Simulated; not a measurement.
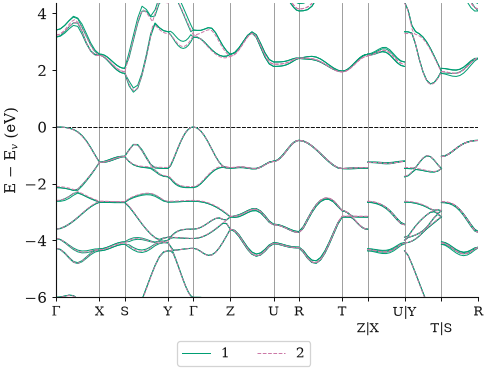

Band structures of SnO, space group Pmn2_1 (No. 31), 4 atoms in the cell, by two methods on the same cell. Each is counted from its own valence-band top.

Which curve is which? The methods: LDA, PBE+D3(BJ)+SOC.

Answer. 1 is PBE+D3(BJ)+SOC; 2 is LDA. PBE+D3(BJ)+SOC gives a gap of 1.23 eV along the path and LDA gives a gap of 1.27 eV along the path. Spin-orbit coupling splits levels that are degenerate without it.

Settings. PBE+D3(BJ)+SOC: DFT PBE+D3(BJ), spin-orbit coupling, plane waves, PAW, 8×6×6 k mesh, 420 eV cutoff, Gaussian smearing of 0.02 eV. LDA: DFT LDA, scalar-relativistic, plane waves, PAW, no spin polarisation, 8×6×6 k mesh, 420 eV cutoff, Gaussian smearing of 0.02 eV.

Time and hardware: of two timed runs behind this, the shorter needed 3.6 min of wall time and the longer 4.8 min, on one thread of Intel Xeon at 2.5 GHz (Skylake/Cascade Lake). Shared hosts; development build.
